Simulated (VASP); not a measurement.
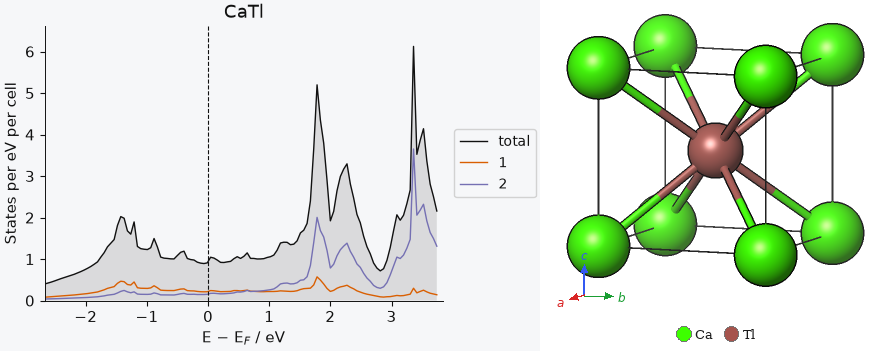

Density of states, beside the structure. Energies are counted from the Fermi level. The partial curves are projected inside the PAW spheres; the rest of the total lies in parts that aren't drawn and between the spheres.

Calculation on CsCl-type CaTl, space group Pm-3m, 2 atoms in the cell; cubic a = 3.815 Å.

Level of theory: PBE, VASP PAW PBE potentials, release 64 (Ca_sv, Tl_d), no spin polarisation, no spin-orbit coupling, 9×9×9 k mesh in the self-consistent step, 520 eV cutoff, Fermi-Dirac smearing of 0.1 eV; code VASP 6.6.1.

### Assign each number in the legend. The candidates: Ca, Tl.

1 is Tl; 2 is Ca.

### Metal or insulator, and how many states lie at the Fermi level?

It is a metal. The density of states at the Fermi level is about 0.95 per eV and cell (mean within 0.25 eV), or 0.48 per atom.

The density of states was taken on a 14×14×14 mesh with the tetrahedron method. Spin-orbit coupling is left out, which matters for Tl. The cell was derived from a database entry in an earlier step, so it needn't be the measured one.

The VASP run behind this (2 atoms in its input) needed 58 s of wall time on one MPI rank of Intel Xeon Platinum 8259CL (Skylake/Cascade Lake). Command: `mpirun -np 1 vasp_std > vasp.out`. The host was shared, so the time is rough.
